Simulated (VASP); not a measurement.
# Energy of ZrO along an even scaling of the cell

System: ZrO (2 atoms in the cell).
Method: Kohn-Sham DFT of a periodic cell, PBE, VASP PAW PBE potentials, recommended, no spin polarisation (VASP 6.6.1).

The 7 runs differ only in the geometry, by an even scaling of the cell at fixed fractional positions. The structure derives from an entry of the Crystallography Open Database.

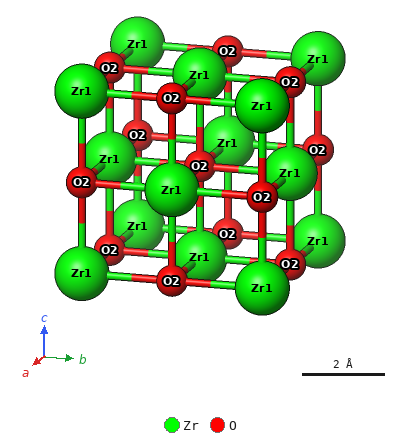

Figure 1. The structure of run 4 (ball-and-stick view of the cell 4 times as large as that of the calculation, set on its symmetry axes, seen slightly off an axis; atoms are numbered from 1 in the order of the input).

## INCAR of run 4
```
  ALGO = Normal
  EDIFF = 1E-7
  ENCUT = 520
  GGA = PE
  ISIF = 2
  ISMEAR = -1
  LASPH = T
  LCHARG = F
  LREAL = F
  LWAVE = F
  NBANDS = 16
  NELM = 100
  PREC = Accurate
  SIGMA = 0.05
```

## KPOINTS of run 4
```
k-points
0
Gamma
  10 10 10
```

## POSCAR of run 4
```
ZrO
1.0
    0.0000000000      2.3100000000      2.3100000000
    2.3100000000      0.0000000000      2.3100000000
    2.3100000000      2.3100000000      0.0000000000
Zr O
1 1
Direct
    0.0000000000      0.0000000000      0.0000000000
    0.5000000000      0.5000000000      0.5000000000
```

Command:
```bash
cat potpaw_PBE.64/Zr_sv/POTCAR potpaw_PBE.64/O/POTCAR > POTCAR
mpirun -np 1 vasp_std > vasp.out
```

Run 6 has the same physical settings and fractional positions; its lattice vectors (Å) are:
```
   0.000000    2.340398    2.340398
   2.340398    0.000000    2.340398
   2.340398    2.340398    0.000000
```

## Results, with one run withheld

| run | volume per atom (Å³) | free energy per atom, from the lowest run given (meV) | pressure (GPa) |
| --- | --- | --- | --- |
| 1 | 11.587 | 18.14 | 10.21 |
| 2 | 11.833 | 5.70 | 5.61 |
| 3 | 12.080 | 0.00 | 1.35 |
| 4 | 12.326 | 0.74 | −2.71 |
| 5 | 12.573 | 7.45 | −6.37 |
| 6 | 12.819 | ? | ? |
| 7 | 13.066 | 35.91 | −12.24 |

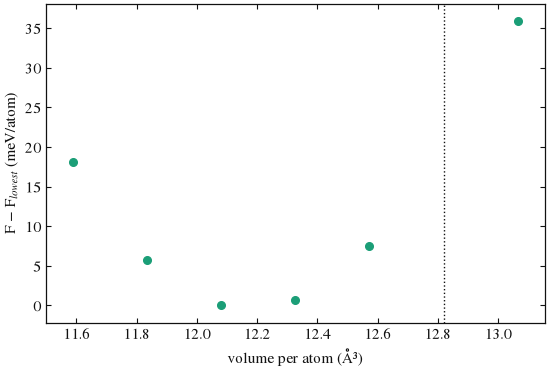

Figure 2. Free energy per atom of the runs given; the dotted line marks run 6.

Fit the runs given and predict run 6.

A cubic polynomial in V^(−2/3) (the Birch–Murnaghan form), fitted to the 6 runs given, misses them by at most 0.07 meV per atom. With x = V^(−2/3) − 0.18840 Å⁻², it reads F = −0.21985 − 562.46 x + 4.7226e+05 x² − 5.3628e+05 x³ (meV per atom). At run 6 it gives 19.21 meV per atom, and the run itself gives 19.42. The slope of the fit gives a pressure −dF/dV of −9.31 GPa there, and the run prints −9.54 GPa. The two needn't agree exactly: the fit is approximate, and the printed stress carries an error of its own. The fit has its minimum at 12.171 Å³ per atom, where V d²F/dV² gives 197 GPa: the bulk modulus at this level, since symmetry fixes the shape and the positions.

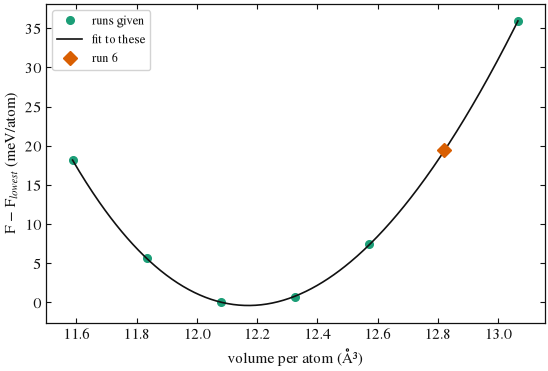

Figure 3. The fit and the withheld run.

## OSZICAR and lines of OUTCAR (run 6)
```
N       E                     dE             d eps       ncg     rms          rms(c)
DAV:   1     0.134144063541E+03    0.13414E+03   -0.10452E+04  1512   0.115E+03
DAV:   2    -0.153436306481E+02   -0.14949E+03   -0.14323E+03  2000   0.312E+02
DAV:   3    -0.202072153365E+02   -0.48636E+01   -0.48415E+01  1984   0.542E+01
DAV:   4    -0.203067788162E+02   -0.99563E-01   -0.96793E-01  1992   0.656E+00
DAV:   5    -0.203082868836E+02   -0.15081E-02   -0.15080E-02  2088   0.612E-01    0.164E+01
DAV:   6    -0.181949663606E+02    0.21133E+01   -0.71041E+00  1656   0.248E+01    0.700E+00
DAV:   7    -0.180318930067E+02    0.16307E+00   -0.51243E-01  1704   0.639E+00    0.497E+00
DAV:   8    -0.180078136725E+02    0.24079E-01   -0.16965E-01  1936   0.364E+00    0.124E+00
DAV:   9    -0.180040960855E+02    0.37176E-02   -0.22788E-02  1608   0.144E+00    0.733E-01
DAV:  10    -0.180038622439E+02    0.23384E-03   -0.16418E-03  1848   0.409E-01    0.282E-02
DAV:  11    -0.180038535998E+02    0.86441E-05   -0.72323E-05  1832   0.715E-02    0.468E-02
DAV:  12    -0.180038492260E+02    0.43737E-05   -0.71725E-06  1760   0.220E-02    0.216E-03
DAV:  13    -0.180038490312E+02    0.19488E-06   -0.21969E-07  1576   0.499E-03    0.413E-03
DAV:  14    -0.180038489732E+02    0.57934E-07   -0.25000E-08  1072   0.145E-03
   1 F= -.18003849E+02 E0= -.18000069E+02  d E =-.756044E-02
[... from OUTCAR:]
  free energy    TOTEN  =       -18.00384897 eV
  energy without entropy =      -17.99628854  energy(sigma->0) =      -18.00006876
 E-fermi :  11.7795     XC(G=0): -12.1291     alpha+bet :-17.3940
  free  energy   TOTEN  =       -18.0038489732 eV
  energy  without entropy=      -17.9962885372  energy(sigma->0) =      -18.00006876
```

Wall time of the runs with 2 atoms in the input: PBE single point, 13 s; PBE equation of state (6 runs), 12 to 32 s each. They ran on one MPI rank of Intel Xeon Platinum 8488C (Sapphire Rapids). This isn't a like-for-like benchmark. The hosts were shared, so the times are rough.
